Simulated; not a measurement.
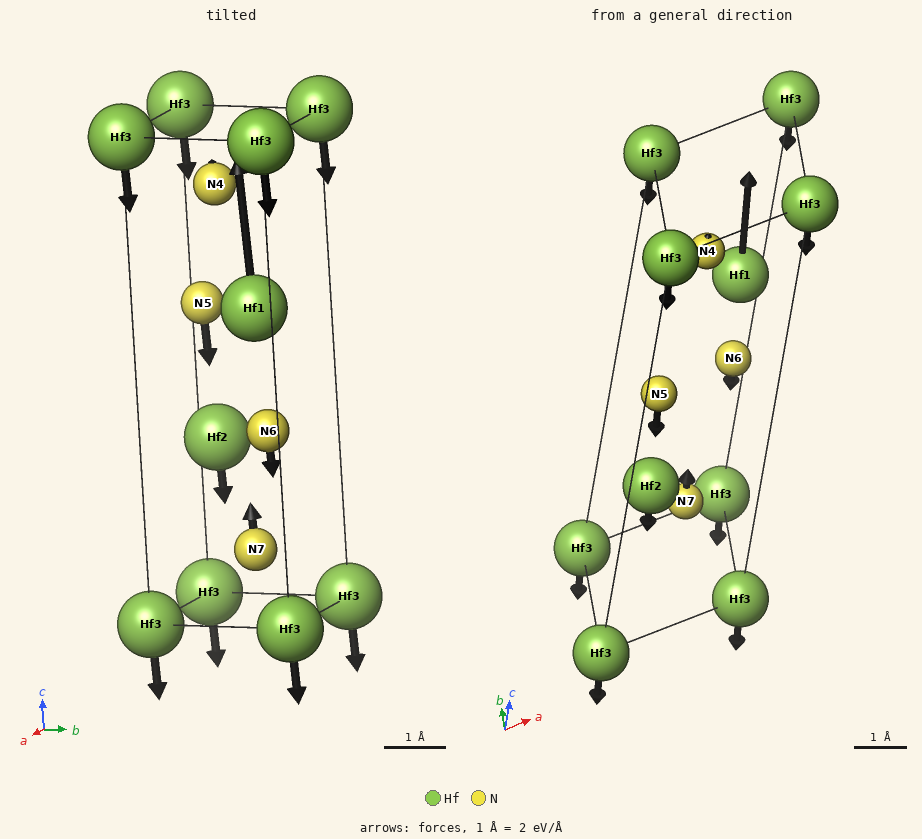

Spheres-only drawing of the structure, looking slightly off an axis and from a general direction. One cell (the run's own, in a reduced setting) is outlined, and atoms on its boundary appear in each equivalent place. The arrows are the computed forces on the atoms.

System: Hf3N4. The calculation used DFT r2SCAN, scalar-relativistic, plane waves, PAW, with a basis cut at 500 eV, k-points about 0.18 Å⁻¹ apart, Gaussian smearing of 0.05 eV, no spin polarisation.

Are the atoms in equilibrium?

Answer. No. The atoms still feel forces of up to about 4.1 eV/Å, far above a usual threshold of 0.01 to 0.03 eV/Å.

Which atom is furthest from force balance?

Answer. Hf1, about 4.1 eV/Å.

Origin of the cell: a structure listed in the Materials Project. The cell was then strained or its atoms displaced on purpose. It went into a calculation with the program.

Timing: the r2SCAN single point behind this (7 atoms in its input) took 78 s (wall time) on 2 threads of Intel Xeon Platinum 8259CL (Skylake/Cascade Lake), with a peak memory of 1.1 GiB. The host was shared with other jobs. The program was a development build.
